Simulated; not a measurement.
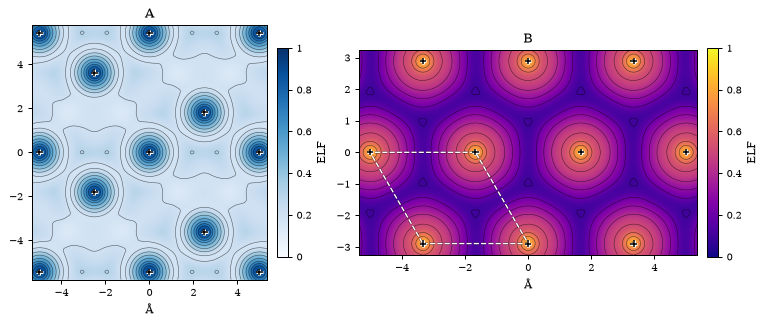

The electron localisation function of 2 systems, each on a plane through atoms (crosses mark nuclei in the plane).

Method: DFT PBE+D3(BJ), scalar-relativistic, plane waves, PAW.

System 1: Hg, the (001) plane of the conventional cell. Space group P6₃/mmc; a cell that goes back to a database of computed crystals (as listed there, or changed since), not necessarily the ambient phase.

```xyz
4
Lattice="3.3375 0.0000 0.0000 -1.6687 2.8904 0.0000 0.0000 0.0000 10.5883" Properties=species:S:1:pos:R:3 pbc="T T T"
Hg    0.0000    0.0000    0.0000
Hg    0.0000    1.9269    2.6471
Hg    0.0000    0.0000    5.2941
Hg    1.6688    0.9634    7.9412
```

System 2: Cd, the (110) plane of the conventional cell. Space group P6₃/mmc; a cell that goes back to a database of computed crystals (as listed there, or changed since), not necessarily the ambient phase.

```cif
data_structure
_symmetry_space_group_name_H-M 'P 1'
_symmetry_Int_Tables_number 1
_cell_length_a 3.1362
_cell_length_b 3.1362
_cell_length_c 9.9967
_cell_angle_alpha 90.000
_cell_angle_beta 90.000
_cell_angle_gamma 120.000
_cell_volume 85.15
loop_
_atom_site_label
_atom_site_type_symbol
_atom_site_fract_x
_atom_site_fract_y
_atom_site_fract_z
_atom_site_occupancy
Cd1 Cd 0.00000 0.00000 0.00000 1
Cd2 Cd 0.33333 0.66667 0.25000 1
Cd3 Cd 0.00000 0.00000 0.50000 1
Cd4 Cd 0.66667 0.33333 0.75000 1
```

> Match each panel to its system.

Panel A is system 2, Cd: the plane holds Cd. Cd–Cd (3.09 Å): the ELF is about 0.20 at the midpoint (no localised pair shows between them). Panel B is system 1, Hg: the plane holds Hg. Hg–Hg (3.34 Å): the ELF is about 0.10 at the midpoint (no localised pair shows between them).

Run times: of two timed runs behind this (PBE+D3(BJ) cell relaxation; inputs of 4 atoms), the shorter took 24 s of wall time and the longer 33 s, on one thread of Arm Neoverse V1 or Intel Xeon 6975P-C (Granite Rapids). Launch command: `dft run input.yaml --threads 1 --pin off --max-ram 2560MiB --backend cpu --events-out ev --progress --plain --runs-dir out`. The hosts were shared with other jobs. The program was a development build.
